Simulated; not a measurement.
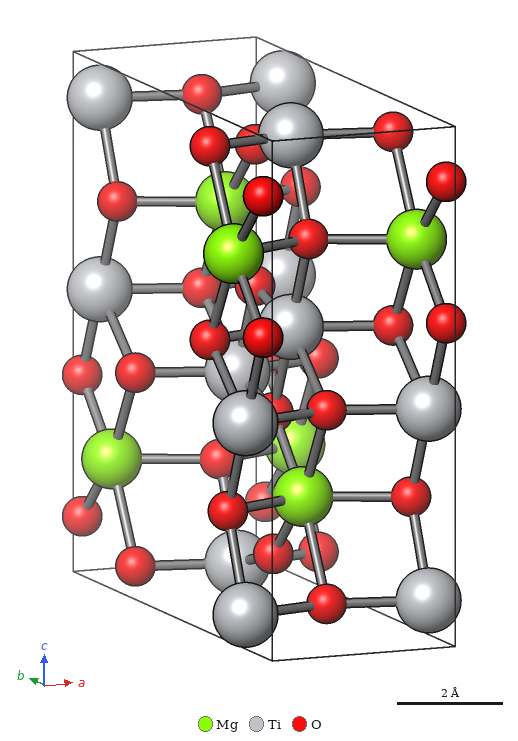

An orthographic ball-and-stick view of the structure, slightly off an axis. Lines trace the edges of the conventional unit cell. Cell: a = 3.81 Å, b = 9.88 Å, c = 10.15 Å, α = 90.00°, β = 90.00°, γ = 90.00°.

Provenance: a structure as deposited in the Crystallography Open Database, scaled to 104.9 % of the listed volume; not relaxed. It went into a calculation with the program.

Caption:

Answer. The compound is MgTi$_{2}$O$_{5}$. Space group Cmcm (No. 63), lattice base-centred orthorhombic. Atoms per cell: 32 (4 Mg, 8 Ti, 20 O). Every Mg atom has six O at about 2.0 to 2.2 Å as neighbours. Every Ti atom has six O at about 1.8 to 2.2 Å as neighbours. O takes three kinds of site: 4c with two Mg and two Ti (about 2.1 Å to Mg, 2.1 Å to Ti); 8f with two Ti and one Mg (about 1.8 to 2.0 Å to Ti, 2.0 Å to Mg); 8f with three Ti and one Mg (about 2.0 to 2.2 Å to Ti, 2.2 Å to Mg). Not all metal-metal contacts are counted. The bonds build a three-dimensional framework.

Setup: unnamed code, DFT, PAW plane waves, PBEsol; plane-wave cutoff 420 eV, k-points about 0.25 Å⁻¹ apart, Gaussian smearing of 0.08 eV, no spin polarisation.

Is the electronic structure metallic or gapped?

Answer. A semiconductor at this level, with a gap of 2.58 eV on the k-mesh.

State the Bader charges by element.

Answer. Mg +1.74 e; Ti +2.23 e; O -1.37 to -1.17 e.

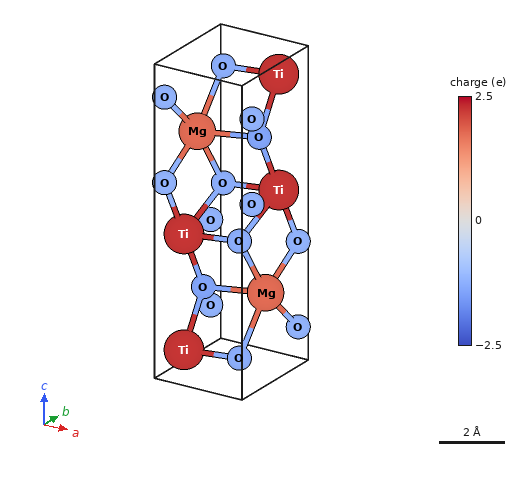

The atoms coloured by those charges. The run's cell of 16 atoms is drawn in a reduced setting, so axes and origin can differ from the first picture.

Is the structure in equilibrium?

Answer. No. The largest force is 1.00 eV/Å, on O. The pressure is -10.3 GPa, so the cell would contract.

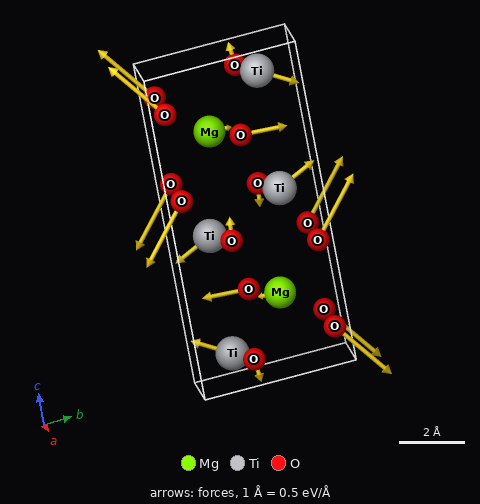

The forces as arrows. The run's cell of 16 atoms is drawn in a reduced setting, so axes and origin can differ from the first picture.

The run behind this (16 atoms in its input) took 3.4 min of wall time on one thread (processor not recorded). The program was a development build.
